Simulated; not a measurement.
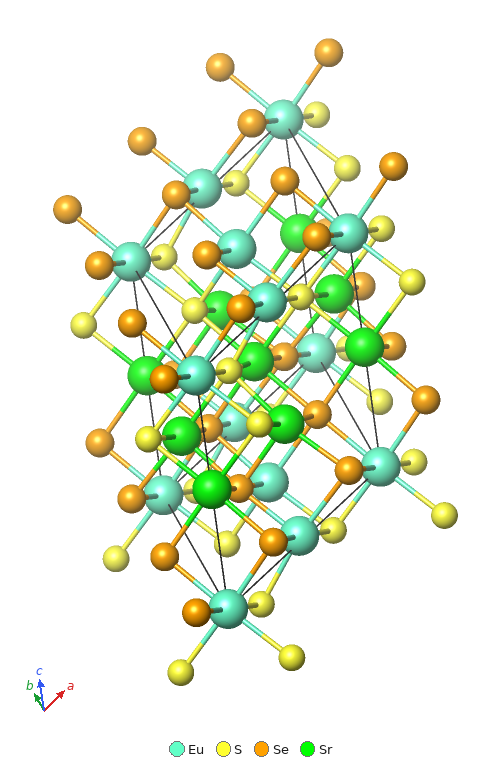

An orthographic ball-and-stick view of the structure, from a general direction. The outline marks the simulation cell. Bonded neighbours in the next cells are drawn too. Cell: a = 8.682 Å, b = 8.682 Å, c = 8.687 Å, α = 60.02°, β = 60.02°, γ = 60.00°.

In words:

The material is Sr₄Eu₃Se₄S₃. Cell content 4 Sr, 3 Eu, 4 Se, 3 S; Z = 1. With all bonds counted the structure is a three-dimensional framework. Leaving out the bonds to Sr, what remains is Eu3Se4S3 layers parallel to (001).

Source of the structure: a structure listed in the Materials Project, repeated into a supercell with a point defect put in. The atoms were relaxed in a fixed cell with DFT PBE+U, scalar-relativistic, plane waves, PAW.

Cost: the PBE+U relaxation behind this (14 atoms in its input) needed 20 s of wall time on 8 threads of AMD EPYC 9R45 (Zen 5), with a peak memory of 2.6 GiB. The host was shared, so the time is rough. The program was a development build.
